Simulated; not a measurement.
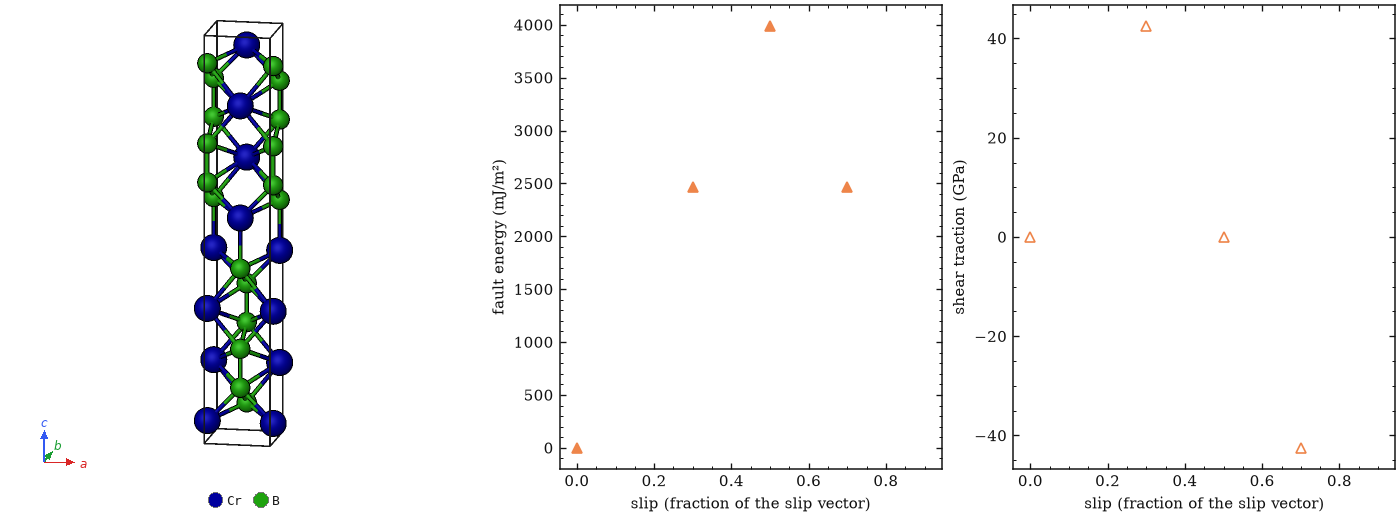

Plotted: fault energy and shear traction against slip for Cr₂B₃, space group Cmcm (No. 63). The cell is drawn beside the plot.

The given structure:
```
CELL_PARAMETERS angstrom
-2.89391 0.00000 0.00000
0.00000 0.00000 -2.92884
0.00000 -18.04254 0.00000
ATOMIC_POSITIONS crystal
Cr 0.00000 0.25000 0.04700
Cr 0.50000 0.25000 0.54700
Cr 0.00000 0.75000 0.45300
Cr 0.50000 0.75000 0.95300
Cr 0.00000 0.25000 0.32188
Cr 0.50000 0.25000 0.82188
Cr 0.00000 0.75000 0.17812
Cr 0.50000 0.75000 0.67812
B 0.00000 0.25000 0.72632
B 0.50000 0.25000 0.22632
B 0.00000 0.75000 0.77368
B 0.50000 0.75000 0.27368
B 0.00000 0.25000 0.92296
B 0.50000 0.25000 0.42296
B 0.00000 0.75000 0.57704
B 0.50000 0.75000 0.07704
B 0.00000 0.25000 0.63097
B 0.50000 0.25000 0.13097
B 0.00000 0.75000 0.86903
B 0.50000 0.75000 0.36903
```

How it was computed, with an electronic-structure code: rigid slide of a crystal across a plane by tilting cell vector c, one fault a cell, unrelaxed, by plane-wave density functional theory with PAW datasets, free energies less that of the undisturbed cell; scalar-relativistic. Level: PBEsol, no spin polarisation.

wave cutoff 420 eV; k mesh 13×13×3; occupations Gaussian; smearing width 0.15 eV; k shift (0, 0, 0) (mesh steps); start relaxed; height of the cut 0 (fraction of cell vector c); slip vector (0, 1) (multiples of cell vectors a and b).

The points at slip 0.6, 0.7, 0.8 and 0.9 follow from computed ones by symmetry.

The points at slip 0.1, 0.2, 0.4, 0.6, 0.8 and 0.9 are left out of the plot. What values does the calculation give there?

```csv
slip (fraction of the slip vector),fault energy (mJ/m²),shear traction (GPa)
0.1,337.5,22.18
0.2,1243.7,38.43
0.4,3555.5,28.16
0.6,3555.5,-28.16
0.8,1243.7,-38.43
0.9,337.5,-22.18
```

Caveats: no spin polarisation, a magnetic state may lie lower.

Timing: 6 of the runs behind this (PBEsol single point; inputs of 20 atoms) took 60 to 90 s of wall time each (median 68 s), on 2 threads of Arm Neoverse V1. Launch command: `dft run input.yaml --threads 2 --pin off --max-ram 5120MiB --backend cpu --events-out ev --progress --plain --runs-dir out`. The hosts were shared, so the times are rough. The program was a development build.
